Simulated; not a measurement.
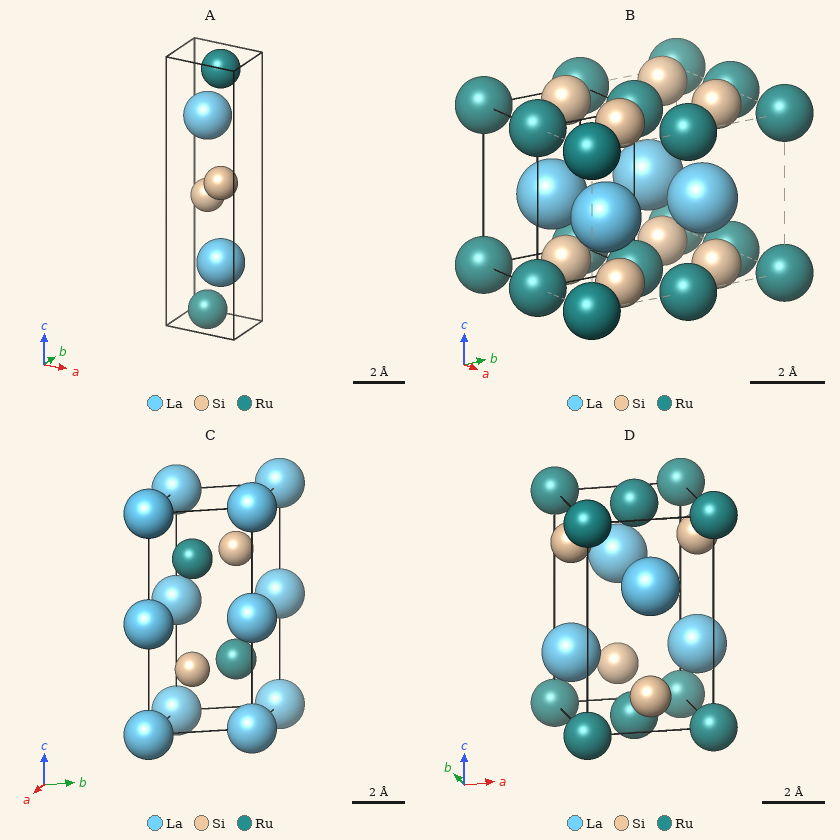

Four structures of LaSiRu, each relaxed to rest (conventional cells in solid outline, small ones repeated, each panel with its own scale). Method: DFT PBE, scalar-relativistic, plane waves, PAW, without spin polarisation.

What are the structures shown?

A: 6 atoms a cell on a primitive hexagonal lattice, P-3m1; B: 3 atoms a cell on a primitive hexagonal lattice, P-6m2; C: ZrBeSi type, P6_3/mmc; D: PbFCl type, P4/nmm.

Rank them by energy, lowest first.

D, then C (+143 meV/atom), B (+196 meV/atom) and A (+685 meV/atom), energies at zero smearing.

Collect the results in a table.

| panel | structure | E − E(lowest) (meV/atom) | volume (Å³/atom) | gap (eV) |
| --- | --- | --- | --- | --- |
| D | P4/nmm | 0 | 21.6 | metal |
| C | P6_3/mmc | 143 | 21.7 | metal |
| B | P-6m2 | 196 | 21.9 | metal |
| A | P-3m1 | 685 | 24.1 | metal |

Some of these may be structure types tried for this composition rather than known phases, and the most stable form need not be among them. Gaps are taken on the k-mesh or band path of each run.

Wall times: PBE single point (2 runs, 6 atoms), 33 s to 2 min each on 1 to 4 threads; PBE cell relaxation (2 runs, 3 to 6 atoms), 1.7 to 1.8 min each on one thread. They ran on Arm Neoverse V1. Each time covers all that its run computed. The hosts were shared with other jobs. The program was a development build.
